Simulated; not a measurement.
## Band-structure calculation, with input and output: TaC (part 2 of 3)

The same run, continued: TaC (slab, 22 atoms in the cell); DFT PBE, spin-orbit coupling, plane waves, PAW; cutoff 420 eV, 11×5×1 k-mesh, Gaussian smearing of 0.1 eV. The structure derives from an entry of the Crystallography Open Database. It belongs to a series of runs on one base structure; here: bands of the relaxed slab with spin-orbit coupling.

Geometry of the input (Å; fractional positions):
```
3.1645  0.0000  0.0000
0.0000  7.7514  0.0000
0.0000  0.0000  24.1351
Ta 0.5000  0.6622  0.3204
C  0.5000  0.1731  0.3167
Ta 0.0000  0.3122  0.3472
C  0.0000  0.8222  0.3465
Ta 0.5000  -0.0042  0.3816
C  0.5000  0.5017  0.3861
Ta 0.0000  0.6654  0.4285
C  0.0000  0.1655  0.4234
Ta 0.5000  0.3372  0.4601
C  0.5000  0.8355  0.4626
Ta 0.0000  0.0000  0.5000
C  0.0000  0.5000  0.5000
Ta 0.5000  0.6628  0.5399
C  0.5000  0.1645  0.5374
Ta 0.0000  0.3346  0.5715
C  0.0000  0.8345  0.5766
Ta 0.5000  0.0042  0.6184
C  0.5000  0.4983  0.6139
Ta 0.0000  0.6878  0.6528
C  0.0000  0.1778  0.6535
Ta 0.5000  0.3378  0.6796
C  0.5000  0.8269  0.6833
```

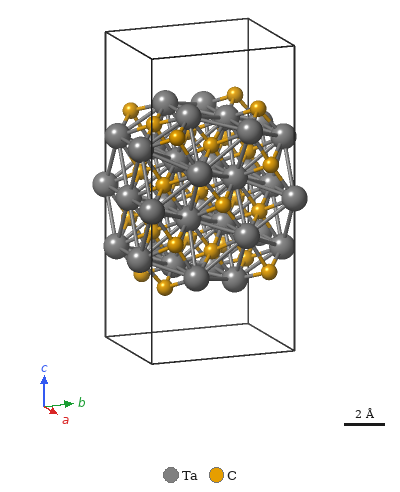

**Figure 1.** The structure (ball-and-stick view of the 2 × 1 repeat of the cell, with the vacuum cut short, seen slightly off an axis). An atom can appear more than once, as a periodic image.

Output, continued:
```
  site 15: m = (+0.0000, +0.0000, +0.0000) μB, |m| = 0.0000 μB  (R = 0.89 Å)
  site 16: m = (+0.0000, +0.0000, +0.0000) μB, |m| = 0.0000 μB  (R = 0.86 Å)
  site 17: m = (+0.0000, +0.0000, +0.0000) μB, |m| = 0.0000 μB  (R = 0.83 Å)
  site 18: m = (+0.0000, +0.0000, +0.0000) μB, |m| = 0.0000 μB  (R = 0.85 Å)
  site 19: m = (+0.0000, +0.0000, +0.0000) μB, |m| = 0.0000 μB  (R = 0.87 Å)
  site 20: m = (+0.0000, +0.0000, +0.0000) μB, |m| = 0.0000 μB  (R = 0.83 Å)
  site 21: m = (+0.0000, +0.0000, +0.0000) μB, |m| = 0.0000 μB  (R = 0.85 Å)
Free energy (F): -112266.456226 eV
Harris-Foulkes:  -112266.456226 eV  (|F-HF|=2.99e-7)
Internal energy: -112266.420328 eV  (E = F + TS)
E sigma→0 (E₀):  -112266.438277 eV
Entropy (-TS):   -0.035899 eV (-1.632 meV/atom)
Fermi energy:    5.583469 eV
Dipole field:    D = -0.000002 V/Å  (p = -0.000008 e·Å, saw-weighted, corrected)
Work function:   Φ+ = 4.2733 eV   Φ− = 4.2733 eV
Levels:          The Fermi level and band energies are counted from a zero that moves with the ramp; work functions are not
--- Per-component energies (eV) ---
  E_band       = -3339.556652
  E_kinetic    = 4994.845275
  E_local      = -185428.347638  (includes V_loc(G=0)·N_el)
  E_nonlocal   = 418.799676
  E_hartree    = 90443.949616
  E_xc         = -2931.162145
  E_vxc        = -2901.011678  (∫ρ·V_xc dr)
  E_paw        = -93666.886919  (= ΣΔE_a)
  E_vpaw       = -1311.712259  (= ΣTr[D̂ρ^β])
  E_aug_tail   = 0.001734  (compensation charges beyond the density's cutoff)
  E_efield     = 0.000000  (sawtooth field / dipole correction)
  E_vefield    = 0.000000  (∫n·V_field dr)
  E_ewald      = 73902.380074
  E_smearing   = -0.035899  (= −TS)
  E_closure    = -0.000000  (closes the sum)
  Σ components = -112266.456226   (vs F -112266.456226, Δ=0.00e0)
--- Forces (eV/Å), atoms counted from 1 ---
  atom   1  Ta     0.00000000     0.02464823     0.02032887
  atom   2  C      0.00000000     0.01557534     0.02534211
  atom   3  Ta     0.00000000    -0.00919443     0.00884425
  atom   4  C      0.00000000    -0.00664287    -0.00444535
  atom   5  Ta     0.00000000     0.00122879    -0.01329175
  atom   6  C      0.00000000    -0.02614590     0.01866389
  atom   7  Ta     0.00000000    -0.00709373     0.01222322
  atom   8  C      0.00000000     0.00103479     0.00499416
  atom   9  Ta     0.00000000     0.00439441     0.00359688
  atom  10  C      0.00000000     0.01015348    -0.00745503
  atom  11  Ta     0.00000000    -0.00000082     0.00000161
  atom  12  C      0.00000000     0.00000020    -0.00000102
  atom  13  Ta     0.00000000    -0.00439348    -0.00359336
  atom  14  C      0.00000000    -0.01015143     0.00745369
  atom  15  Ta     0.00000000     0.00709075    -0.01222281
  atom  16  C      0.00000000    -0.00103511    -0.00499712
  atom  17  Ta     0.00000000    -0.00122720     0.01329530
  atom  18  C      0.00000000     0.02614723    -0.01866641
  atom  19  Ta     0.00000000     0.00919400    -0.00884360
  atom  20  C      0.00000000     0.00664351     0.00444331
  atom  21  Ta     0.00000000    -0.02464844    -0.02032613
  atom  22  C      0.00000000    -0.01557573    -0.02534163
  max |Σ_I F_I| component: 3.11e-6 eV/Å
--- Band table (eV; the first three rows and the last of 18) ---
  k-point 0: bands = ["-63.1354", "-63.1354", "-62.9288", "-62.9288", "-62.9178", "-62.9178", "-62.8464", "-62.8464", "-62.8419", "-62.8419", ... 77 levels left out ..., "-26.3909", "-8.5828", "-8.5828", "-7.4092", "-7.4092", "-6.7870", "-6.7870", "-6.3182", "-6.3182", "-6.2793", "-6.2793", "-6.1372", "-6.1372", "-5.9117", "-5.9117", "-5.5382", "-5.5382", "-5.3419", "-5.3419", "-4.4842", "-4.4842", "-4.4052", "-4.4052", "-1.5127", "-1.5127", "-1.4552", "-1.4552", "-0.9084", "-0.9084",
      "-0.8375", "-0.8375", "-0.5229", "-0.5229", "-0.1705", "-0.1705", "0.2429", "0.2429", "0.2601", "0.2601", "0.7067", "0.7067", "0.7618", "0.7618", "0.8534", "0.8534", "0.9664", "0.9664", "1.0091", "1.0091", "1.1450", "1.1450", "1.2119", "1.2119", "1.2229", "1.2229", "1.3061", "1.3061", "1.3538", "1.3538", "1.5717", "1.5717", "1.6322", "1.6322", "1.7312", "1.7312", "1.8918", "1.8918", "2.1153", "2.1153",
      "2.5123", "2.5123", "2.5448", "2.5448", "2.6901", "2.6901", "2.8679", "2.8679", "3.0133", "3.0133", "3.4521", "3.4521", "3.5837", "3.5837", "3.8166", "3.8166", "3.8621", "3.8621", "4.0134", "4.0134", "4.4168", "4.4168", "4.6024", "4.6024", "4.7725", "4.7725", "4.8510", "4.8510", "5.0731", "5.0731", "5.1507", "5.1507", "5.5084", "5.5084", "5.7587", "5.7587", "5.8120", "5.8120", "6.1439", "6.1439",
      "6.3761", "6.3761", "6.6629", "6.6629", "6.7617", "6.7617", "6.7929", "6.7929", "7.0430", "7.0430", "7.0508", "7.0508", "7.1804", "7.1804", "7.3218", "7.3218", "7.6786", "7.6786", "7.7391", "7.7391", "7.9506", "7.9506", "8.0097", "8.0097", "8.1124", "8.1124", "8.3383", "8.3383", "8.3673", "8.3673", "8.3893", "8.3893", "8.4774", "8.4774", "8.7440", "8.7440", "8.8772", "8.8772", "8.9182", "8.9182",
      "9.0131", "9.0131", "9.2158", "9.2158", "9.2740", "9.2740", "9.3272", "9.3272", "9.3839", "9.3839", "9.4115", "9.4115", "9.6010", "9.6010", "9.7064", "9.7064", "9.8261", "9.8261", "9.8851", "9.8851", "10.0813", "10.0813", "10.1446", "10.1446", "10.3341", "10.3341", "10.5403", "10.5403", "10.7854", "10.7854", "11.0358", "11.0358", "11.2783", "11.2783", "11.4083", "11.4083", "11.6698", "11.6698", "11.6727", "11.6727",
      "11.8438", "11.8438", "11.9400", "11.9400", "11.9543", "11.9543", "12.3701", "12.3701", "12.4935", "12.4935", "12.5175"]
  k-point 1: bands = ["-63.1354", "-63.1354", "-62.9289", "-62.9289", "-62.9177", "-62.9177", "-62.8463", "-62.8463", "-62.8420", "-62.8420", ... 77 levels left out ..., "-26.3929", "-8.4713", "-8.4713", "-7.3317", "-7.3317", "-7.0306", "-7.0306", "-6.6716", "-6.6716", "-6.2276", "-6.2276", "-6.1658", "-6.1658", "-5.6213", "-5.6213", "-5.5102", "-5.5102", "-5.2841", "-5.2841", "-4.4789", "-4.4789", "-4.3008", "-4.3008", "-1.8271", "-1.8271", "-1.6624", "-1.6624", "-1.0389", "-1.0389",
      "-0.6427", "-0.6427", "-0.2755", "-0.2755", "0.0311", "0.0311", "0.2412", "0.2412", "0.4699", "0.4699", "0.6082", "0.6082", "0.6430", "0.6430", "0.7531", "0.7531", "0.8050", "0.8050", "1.0044", "1.0044", "1.1021", "1.1021", "1.2452", "1.2452", "1.3513", "1.3513", "1.4342", "1.4342", "1.4623", "1.4623", "1.6182", "1.6182", "1.7455", "1.7455", "1.8020", "1.8020", "1.9900", "1.9900", "2.2024", "2.2024",
      "2.4924", "2.4924", "2.5755", "2.5755", "2.7382", "2.7382", "2.8842", "2.8842", "3.0199", "3.0199", "3.3407", "3.3407", "3.4513", "3.4513", "3.7689", "3.7689", "3.8356", "3.8356", "3.9629", "3.9629", "4.1988", "4.1988", "4.3531", "4.3531", "4.4448", "4.4448", "4.7604", "4.7604", "4.9993", "4.9993", "5.2676", "5.2676", "5.5122", "5.5122", "5.7111", "5.7111", "6.0639", "6.0639", "6.1498", "6.1498",
      "6.2807", "6.2807", "6.4031", "6.4031", "6.8484", "6.8484", "6.9001", "6.9001", "7.0590", "7.0590", "7.2209", "7.2209", "7.3958", "7.3958", "7.4779", "7.4779", "7.5905", "7.5905", "7.6713", "7.6713", "7.9349", "7.9349", "8.0641", "8.0641", "8.1030", "8.1030", "8.3475", "8.3475", "8.4044", "8.4044", "8.4253", "8.4253", "8.6021", "8.6021", "8.6561", "8.6561", "8.8443", "8.8443", "8.9707", "8.9707",
      "9.0503", "9.0503", "9.1383", "9.1383", "9.2431", "9.2431", "9.2768", "9.2768", "9.4593", "9.4593", "9.5169", "9.5169", "9.6520", "9.6520", "9.6737", "9.6737", "9.7602", "9.7602", "9.9205", "9.9205", "10.0206", "10.0206", "10.1533", "10.1533", "10.4424", "10.4424", "10.6181", "10.6181", "10.8164", "10.8164", "11.0393", "11.0393", "11.1516", "11.1516", "11.2226", "11.2226", "11.3076", "11.3076", "11.6294", "11.6294",
      "11.7946", "11.7946", "12.0287", "12.0287", "12.2766", "12.2766", "12.3348", "12.3348", "12.4403", "12.4403", "12.5730"]
  k-point 2: bands = ["-63.1354", "-63.1354", "-62.9292", "-62.9292", "-62.9175", "-62.9175", "-62.8463", "-62.8463", "-62.8420", "-62.8420", ... 77 levels left out ..., "-26.4072", "-8.1537", "-8.1537", "-7.6246", "-7.6246", "-7.1187", "-7.1187", "-6.8094", "-6.8094", "-6.3764", "-6.3764", "-6.1921", "-6.1921", "-5.5516", "-5.5516", "-5.5072", "-5.5072", "-4.9798", "-4.9798", "-4.4483", "-4.4483", "-4.1169", "-4.1169", "-2.3372", "-2.3372", "-1.8602", "-1.8602", "-1.0343", "-1.0343",
      "-0.3279", "-0.3279", "-0.1812", "-0.1812", "0.1188", "0.1188", "0.2297", "0.2297", "0.4807", "0.4807", "0.5380", "0.5380", "0.6301", "0.6301", "0.7299", "0.7299", "0.7999", "0.7999", "1.0707", "1.0707", "1.1434", "1.1434", "1.2679", "1.2679", "1.3689", "1.3689", "1.4773", "1.4773", "1.6756", "1.6756", "1.7963", "1.7963", "1.9517", "1.9517", "2.0163", "2.0163", "2.1795", "2.1795", "2.3172", "2.3172",
      "2.5159", "2.5159", "2.6351", "2.6351", "2.7109", "2.7109", "2.8474", "2.8474", "3.0484", "3.0484", "3.1120", "3.1120", "3.1689", "3.1689", "3.4377", "3.4377", "3.6552", "3.6552", "3.8470", "3.8470", "4.0062", "4.0062", "4.0388", "4.0388", "4.5443", "4.5443", "4.6395", "4.6395", "4.8767", "4.8767", "5.1947", "5.1947", "5.3596", "5.3596", "5.8435", "5.8435", "5.9334", "5.9334", "6.0416", "6.0416",
      "6.2650", "6.2650", "6.6294", "6.6294", "6.7225", "6.7225", "6.9124", "6.9124", "7.1645", "7.1645", "7.2234", "7.2234", "7.4350", "7.4350", "7.5384", "7.5384", "7.7427", "7.7427", "7.9124", "7.9124", "7.9601", "7.9601", "8.0470", "8.0470", "8.2280", "8.2280", "8.4734", "8.4734", "8.5040", "8.5040", "8.5623", "8.5623", "8.6151", "8.6151", "8.6903", "8.6903", "8.8525", "8.8525", "8.9424", "8.9424",
      "9.0615", "9.0615", "9.1639", "9.1639", "9.2194", "9.2194", "9.2918", "9.2918", "9.3650", "9.3650", "9.5449", "9.5449", "9.6095", "9.6095", "9.7408", "9.7408", "9.8162", "9.8162", "9.8964", "9.8964", "9.9634", "9.9634", "10.2472", "10.2472", "10.4500", "10.4500", "10.5632", "10.5632", "10.5923", "10.5923", "10.8207", "10.8207", "11.0438", "11.0438", "11.2651", "11.2651", "11.3926", "11.3926", "11.5661", "11.5661",
      "11.7119", "11.7119", "11.7840", "11.7840", "12.2477", "12.2477", "12.3164", "12.3164", "12.3716", "12.3716", "12.3867"]
```

The PBE single point with spin-orbit coupling behind this (22 atoms in its input) needed 27 min on 8 threads of Arm Neoverse V2, with a peak memory of 13 GiB. Command: `dft run input.yaml --threads 8 --pin off --max-ram 15360MiB --backend cpu --events-out ev --progress --plain --runs-dir out`. The host was shared with other jobs. The program was a development build.
